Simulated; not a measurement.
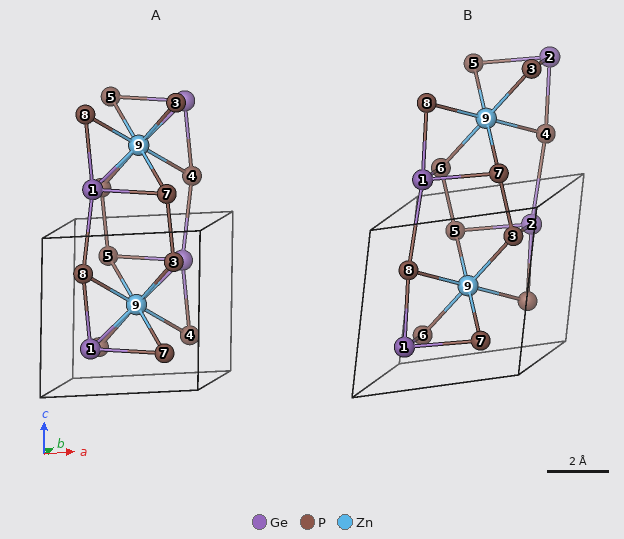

Two geometries of solid ZnGe2P6 (set up in R-3m) (coarse preliminary run), drawn at one scale. One is the start of a relaxation, the other its converged end. A ball-and-stick model of the cell of the calculation, repeated 1 × 1 × 2 with one cell outlined, seen slightly off an axis.

These are results of DFT PBE+D3(BJ), scalar-relativistic, plane waves, PAW, not measurements. Settings: plane-wave cutoff 420 eV; k-point mesh 6 × 6 × 6; occupations gaussian; smearing width 0.1 eV; no spin polarisation; cell and atoms relaxed; force threshold 0.0325 eV/Å; at most 70 steps.

### Which geometry has the lower energy?

Structure B is the relaxed one. Case: 1 Zn put on empty site 1 of 1 host cells, relaxed. After 11 accepted moves (13 points after the start) the energy has fallen by 175 meV per atom. Largest force component: 2.6 eV/Å at the start, 0.0032 eV/Å at the end. Pressure: 5.90 GPa at the start and 0.00 GPa at the end. The SCF was repeated twice at an unchanged geometry on a basis and grid sized afresh for the cell, which shifted the energy by 3.0 meV per atom at most. The largest moves relative to the cell, 0.42 Å, are those of Ge1 and Ge2. Ge1 goes along [−1 −1 −1]. Largest moves by element: Ge 0.42 Å, P 0.32 Å. Zn stays in place. The volume changes by +9.2 %, with a = b = c 5.305 → 5.596 Å (+5.5 %), α 86.0° → 76.1°, β 86.0° → 76.1°, γ 86.0° → 76.1°. Among the contacts that change: Ge1–Zn9 2.337 → 3.233 Å, Ge1–P6 2.819 → 3.049 Å, P3–P7 2.298 → 2.196 Å, P3–Zn9 2.430 → 2.490 Å. Near contacts open: Ge1–Zn9 (2.34 → 3.23 Å), Ge2–Zn9 (2.34 → 3.23 Å). Among the angles between lasting bonds that change: Ge2–P4–Zn9 56.2° → 79.6°, P3–Zn9–P4 102.3° → 84.7°, P3–Zn9–P7 77.7° → 95.3°. The space group stays R-3m (No. 166). The run took 2.5 min on 2 threads of Arm Neoverse V1 (shared host), peak memory 0.59 GiB.
